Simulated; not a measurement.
**Phonon calculation of SiO$_{2}$**

System: SiO$_{2}$ (6 atoms in the cell).
Method: DFT PBE, scalar-relativistic, plane waves, PAW, no spin polarisation.

The structure derives from an entry of the Crystallography Open Database. It belongs to a series of runs on one base structure; here: zone-centre phonons at 6 GPa.

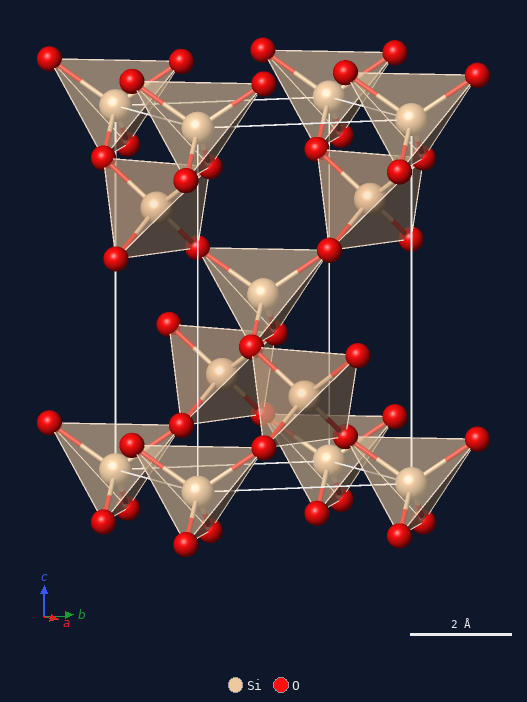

**Figure 1.** The structure as given in the input (polyhedral view of the cell 2 times as large as that of the calculation, set on its symmetry axes, seen slightly off an axis; polyhedra are completed across the faces of the cell). An atom can appear more than once, as a periodic image.

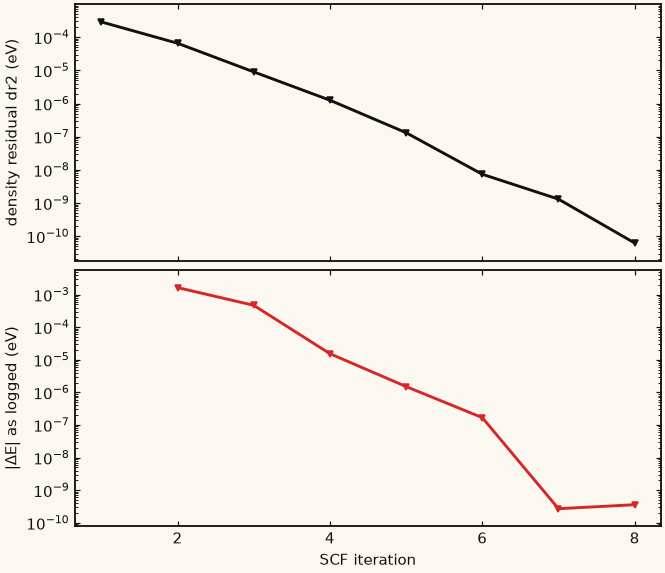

**Figure 2.** Convergence of the self-consistent field: density residual dr2 and size of the energy change against the SCF iteration. The residual falls at every step.

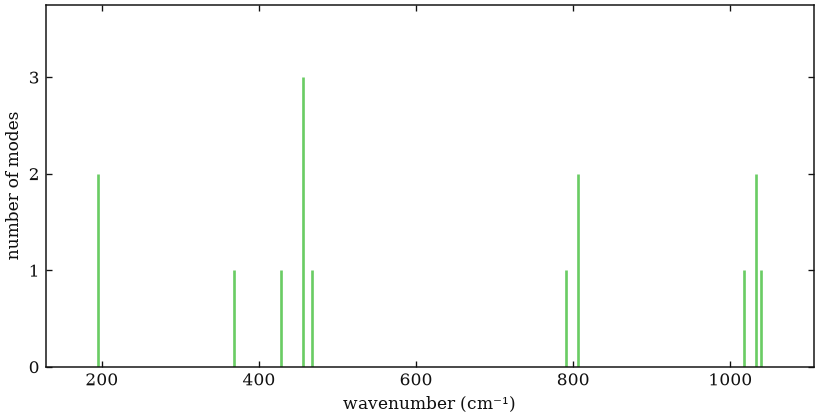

**Figure 3.** Optical phonons at the zone centre (no LO–TO term); neighbouring modes closer than 4 cm⁻¹ are counted in one stick. 15 modes from 196 to 1038 cm⁻¹, none imaginary.

These pictures come from the run below.

Input file
```yaml
crystal:
  lattice:
    - [-2.2886484331, 2.2886484331, 3.6590609407]
    - [2.2886484331, -2.2886484331, 3.6590609407]
    - [2.2886484331, 2.2886484331, -3.6590609407]
  atoms:
    - { symbol: Si, position: [0.0, 0.0, 0.0] }
    - { symbol: Si, position: [0.75, 0.25, 0.5] }
    - { symbol: O, position: [1.0277599485, 0.625, 0.9027599485] }
    - { symbol: O, position: [0.375, 0.2777599485, 0.4027599485] }
    - { symbol: O, position: [0.7222400515, 0.125, 0.0972400515] }
    - { symbol: O, position: [0.875, -0.0277599485, 0.5972400515] }
basis:
  ecutwfc: 420
kpoints:
  mp_grid: { grid: [8, 8, 8] }
hamiltonian:
  xc: pbe
scf:
  occupations: { method: fixed }
output:
  eigenvalues: true
phonons:
  method: dfpt
  dielectric: true
  rigid_motions: translations
  eigenvectors: true
```

Launch command:
```bash
dft run input.yaml --threads 2 --pin off --max-ram 7168MiB --backend cpu --events-out ev --progress --plain --runs-dir out
```

Log
```
Engine: dft, aarch64-unknown-linux-gnu
Pseudopotentials: kind: paw
Pseudopotential: Si, paw, valence charge 4, recommended cutoff 420 eV (normal), Si.paw
Pseudopotential: O, paw, valence charge 6, recommended cutoff 420 eV (normal), O.paw
Functional definition: PBE
  parameter kappa = 0.804
  parameter beta = 0.06672455060314922
  exchange = pbe_x(kappa = kappa, mu = beta*pi^2/3)
  correlation = pbe_c(beta = beta)
Crystal: 6 atoms, lattice volume = 76.663 Å³
Basis set: ecut = 420 eV, 1501 PW (Γ), exchange–correlation on 72×72×72 points (8 copies of the dense FFT grid, shifted against one another)
Bands: 22, of which v1, the nominal top of the filled ones, is band 16 counted from 1 (15 counted from 0)
Symmetry: 8 space group operations
k-points: 260 of 512 (irreducible under 1 space group operation, time reversal used)
Non-local potential: Si, projectors of the file, l = 0: 2, l = 1: 2, l = 2: 2
Non-local potential: O, projectors of the file, l = 0: 2, l = 1: 2, l = 2: 1
PAW form: soft (Blöchl's): semilocal exchange-correlation on the pseudo side does not see the compensation charge
PAW one-centre angular grid: Si, 110 points (default); XC on 64 Gauss nodes
PAW one-centre angular grid: O, 110 points (default); XC on 64 Gauss nodes
Initial density: superposition of atomic densities (neutral atoms: chi_scale 0, normalization atom), corrected by the library's trained network
Initial wavefunctions: pseudopotential atomic-orbital guess
Functional: x = pbe(κ = 0.804, μ = 0.2195149727645171), c = pbe(β = 0.06672455060314922)
SCF iter   1: F=—  HF=-3547.931851 eV  |F-HF|=—  |Δ(HF+E_count)|=         —  Δρ=1.13e-3  dr2=2.89e-4  ethr=1.77e-3  ⟨swp⟩=5.0  Hψ=28699  notcnv=0  defer=1027
preconditioner: auto → none  [insulator: Δε(μ)=6.287 eV  Ē_g=16.882 eV  n_scr=14 (ndim 8)  ℏωp=24.0 eV  f_vac=0.141  ε∞_Penn≈3.0]
SCF iter   2: F=—  HF=-3547.933491 eV  |F-HF|=—  |Δ(HF+E_count)|=   1.64e-3  Δρ=5.85e-4  dr2=6.58e-5  ethr=9.04e-7  ⟨swp⟩=2.2  Hψ=12544  notcnv=0  defer=1039
SCF iter   3: F=—  HF=-3547.933961 eV  |F-HF|=—  |Δ(HF+E_count)|=   4.69e-4  Δρ=1.51e-4  dr2=9.01e-6  ethr=2.06e-7  ⟨swp⟩=2.0  Hψ=9917  notcnv=0  defer=1039
SCF iter   4: F=—  HF=-3547.933976 eV  |F-HF|=—  |Δ(HF+E_count)|=   1.54e-5  Δρ=5.35e-5  dr2=1.26e-6  ethr=2.82e-8  ⟨swp⟩=2.0  Hψ=9188  notcnv=0  defer=656
SCF iter   5: F=—  HF=-3547.933975 eV  |F-HF|=—  |Δ(HF+E_count)|=   1.51e-6  Δρ=2.32e-5  dr2=1.32e-7  ethr=3.95e-9  ⟨swp⟩=2.0  Hψ=8356  notcnv=0  defer=555
SCF iter   6: F=—  HF=-3547.933975 eV  |F-HF|=—  |Δ(HF+E_count)|=   1.68e-7  Δρ=4.74e-6  dr2=7.37e-9  ethr=4.13e-10  ⟨swp⟩=2.0  Hψ=9396  notcnv=0  defer=555
SCF iter   7: F=—  HF=-3547.933975 eV  |F-HF|=—  |Δ(HF+E_count)|=  2.70e-10  Δρ=1.94e-6  dr2=1.31e-9  ethr=2.30e-11  ⟨swp⟩=2.0  Hψ=9103  notcnv=0  defer=556
SCF iter   8: F=-3547.933975 eV  HF=-3547.933975 eV  |F-HF|=3.23e-11  |Δ(HF+E_count)|=  3.58e-10  Δρ=4.25e-7  dr2=6.22e-11  ethr=1.00e-12  ⟨swp⟩=12.6  Hψ=43931  notcnv=0
SCF 1 converged in 8 iterations: F = -3547.933975 eV  dr2 = 6.22e-11
  greatest PAW one-centre occupation: 0.865 electrons in one spin orbital (limit 2), on the O atom at site 5 (counted from 0), in its partial waves of l = 0
NSCF: frozen V_eff on 3 k-points
DFPT response loops at Γ: preconditioner auto → none (the input reference at scf.mixing.eps_inf says where Resta's filter doesn't serve); β = 0.50; Broyden in place of MSR1
SCF converged after 8 iterations
Free energy (F): -3547.933975 eV
Harris-Foulkes:  -3547.933975 eV  (|F-HF|=3.23e-11)
Internal energy: -3547.933975 eV  (E = F + TS)
E sigma→0 (E₀):  -3547.933975 eV
Fermi energy:    1.913687 eV
--- Per-component energies (eV) ---
  E_band       = -143.021154
  E_kinetic    = 805.643619
  E_local      = -2009.690129  (includes V_loc(G=0)·N_el)
  E_nonlocal   = 240.760234
  E_hartree    = 724.092854
  E_xc         = -409.398413
  E_vxc        = -475.293749  (∫ρ·V_xc dr)
  E_paw        = -1662.006885  (= ΣΔE_a)
  E_vpaw       = -152.636916  (= ΣTr[D̂ρ^β])
  E_aug_tail   = 0.010276  (compensation charges beyond the density's cutoff)
  E_ewald      = -1237.345531
  E_smearing   = -0.000000  (= −TS)
  E_closure    = -0.000000  (closes the sum)
  Σ components = -3547.933975   (vs F -3547.933975, Δ=0.00e0)
--- Band table (eV; the first three rows and the last of 260) ---
  k-point 0: bands = ["-17.1677", "-14.9557", "-14.9557", "-14.8725", "-6.3341", "-3.1552", "-3.1552", "-2.7191", "-0.6529", "0.0928", "0.4933", "0.8365", "0.8365", "0.9253", "1.8205", "1.8205", "8.1991", "10.4629", "13.3489", "13.3489", "14.5529", "14.6186"]
  k-point 1: bands = ["-17.0918", "-15.0565", "-14.9681", "-14.8856", "-6.2162", "-3.3450", "-3.0717", "-2.5919", "-0.7195", "0.1743", "0.4469", "0.7211", "0.8455", "0.8942", "1.8092", "1.8185", "8.6120", "10.7282", "13.3147", "13.3854", "13.7807", "14.2826"]
  k-point 2: bands = ["-16.8730", "-15.3247", "-14.9958", "-14.9281", "-5.8851", "-3.7380", "-2.8449", "-2.4033", "-0.8721", "0.0233", "0.3259", "0.5158", "0.9221", "1.0981", "1.8026", "1.8092", "9.6283", "11.3875", "12.9480", "13.3105", "13.6509", "13.6518"]
  k-point 259: bands = ["-16.1604", "-16.1604", "-15.0029", "-15.0029", "-4.4570", "-4.4570", "-2.4669", "-2.4669", "-0.3521", "-0.3521", "0.1856", "0.1856", "0.3920", "0.3920", "1.9137", "1.9137", "11.1169", "11.1169", "11.2766", "11.2766", "14.5708", "14.5708"]
--- Phonons (Γ-DFPT): 5 representative perturbations + reference, on 260 of 512 k-points (Σ response iterations 17) ---
  k mesh reduced under 1 symmetry operation, with k and −k counted as one. Each operation leaves every solved perturbation unchanged. A smaller set is not considered because the run solves the response to a homogeneous field
  ASR residual: 1.776e-4 → 0.000e0 eV/Å²; symmetrization residual: 5.301e-6 eV/Å²
  ASR residual per site (eV/Å²): 9.03e-5 9.03e-5 1.78e-4 1.78e-4 1.78e-4 1.78e-4
  Γ frequencies (cm⁻¹): 0.00 0.00 0.00 195.71 195.71 368.25 428.61 455.30 455.30 456.08 467.98 791.39 806.06 806.06 1016.77 1032.23 1032.23 1038.40
  ε∞ (high-frequency dielectric tensor):
        2.436685    -0.000000    -0.000000
       -0.000000     2.436685     0.000000
       -0.000000     0.000000     2.494785
  ε⁰ (static dielectric tensor: ions relaxed, cell fixed):
        4.093876     0.000000     0.000000
        0.000000     4.093876    -0.000000
        0.000000    -0.000000     4.664868
  ε⁰ − ε∞ (ionic part):
        1.657191     0.000000     0.000000
        0.000000     1.657191    -0.000000
        0.000000    -0.000000     2.170083
  softest optical mode at Γ: 195.71 cm⁻¹; the repairs (sum rule, projections) moved no ω² at Γ by more than (2.19 cm⁻¹)²
  Born effective charges Z* (e; rows j = field, columns β = displacement):
    site 0:
         3.14274   -0.43873   -0.00000
         0.43873    3.14274    0.00000
        -0.00000    0.00000    3.37696
    site 1:
         3.14274    0.43873   -0.00000
        -0.43873    3.14274    0.00000
        -0.00000    0.00000    3.37696
    site 2:
        -2.02048    0.00000   -0.81111
         0.00000   -1.12227    0.00000
        -0.77651    0.00000   -1.68848
    site 3:
        -1.12227    0.00000    0.00000
         0.00000   -2.02048   -0.81111
         0.00000   -0.77651   -1.68848
    site 4:
        -2.02048    0.00000    0.81111
         0.00000   -1.12227    0.00000
         0.77651    0.00000   -1.68848
    site 5:
        -1.12227   -0.00000    0.00000
        -0.00000   -2.02048    0.81111
         0.00000    0.77651   -1.68848
  Z* charge neutrality: 8.348e-5 e pre-enforcement
  k-mesh period / interband length: 39.1 Å / 1.05 Å = 37.23 at k = (0.0000, 0.0000, 0.0000), direct gap 6.379 eV — 14 or more, which is no proof of convergence
  optical modes at Γ without the LO–TO term, one row a degenerate level:
      ω (cm⁻¹)  modes    IR ((D/Å)²/amu)
        195.71      2             0.6454
        368.25      1             0.0000
        428.61      1             9.0721
        455.30      2             7.9300
        456.08      1             0.0000
        467.98      1             0.0000
        791.39      1             0.0000
        806.06      2            14.2311
       1016.77      1            29.5860
       1032.23      2            44.8863
       1038.40      1             0.0000
  optical modes at Γ + LO–TO along q̂ = [1.0000, 0.0000, 0.0000]:
      ω (cm⁻¹)  modes    IR ((D/Å)²/amu)
        195.71      1             0.3227
        201.32      1             0.1175
        368.25      1             0.0000
        428.61      1             9.0721
        455.30      1             3.9650
        456.08      1             0.0000
        467.98      1             0.0000
        487.56      1             1.7562
        791.39      1             0.0000
        806.06      1             7.1156
        836.88      1             2.5912
       1016.77      1            29.5860
       1032.23      1            22.4431
       1038.40      1             0.0000
       1169.90      1            29.3815
  optical modes at Γ + LO–TO along q̂ = [0.0000, 1.0000, 0.0000]:
      ω (cm⁻¹)  modes    IR ((D/Å)²/amu)
        195.71      1             0.3227
        201.32      1             0.1175
        368.25      1             0.0000
        428.61      1             9.0721
        455.30      1             3.9650
        456.08      1             0.0000
        467.98      1             0.0000
        487.56      1             1.7562
        791.39      1             0.0000
        806.06      1             7.1156
        836.88      1             2.5912
       1016.77      1            29.5860
       1032.23      1            22.4431
       1038.40      1             0.0000
       1169.90      1            29.3815
  optical modes at Γ + LO–TO along q̂ = [0.0000, 0.0000, 1.0000]:
      ω (cm⁻¹)  modes    IR ((D/Å)²/amu)
        195.71      2             0.6454
        368.25      1             0.0000
        455.30      2             7.9300
        456.08      1             0.0000
        467.98      1             0.0000
        504.75      1             4.3587
        791.39      1             0.0000
        806.06      2            14.2311
       1032.23      2            44.8863
       1038.40      1             0.0000
       1180.61      1            34.2994
```

Key numbers

- outcome: converged
- space group (tolerance 0.01 Å): I-42d (122)
- electrons treated: 32
- free energy: −3547.9340 eV
- Fermi energy: 1.914 eV
- gap on the k-point mesh: 6.29 eV
- ε∞ (xx, yy, zz): 2.44, 2.44, 2.49
- Born charges (mean of the diagonal): Si1, Si2 (3.22 e); all 4 O atoms (−1.61 e)
- hardware: 2 threads of Arm Neoverse V2, 24 GiB of memory available, shared host
- wall time: 3.5 min (CPU time 7 min)
- peak memory: 1.8 GiB
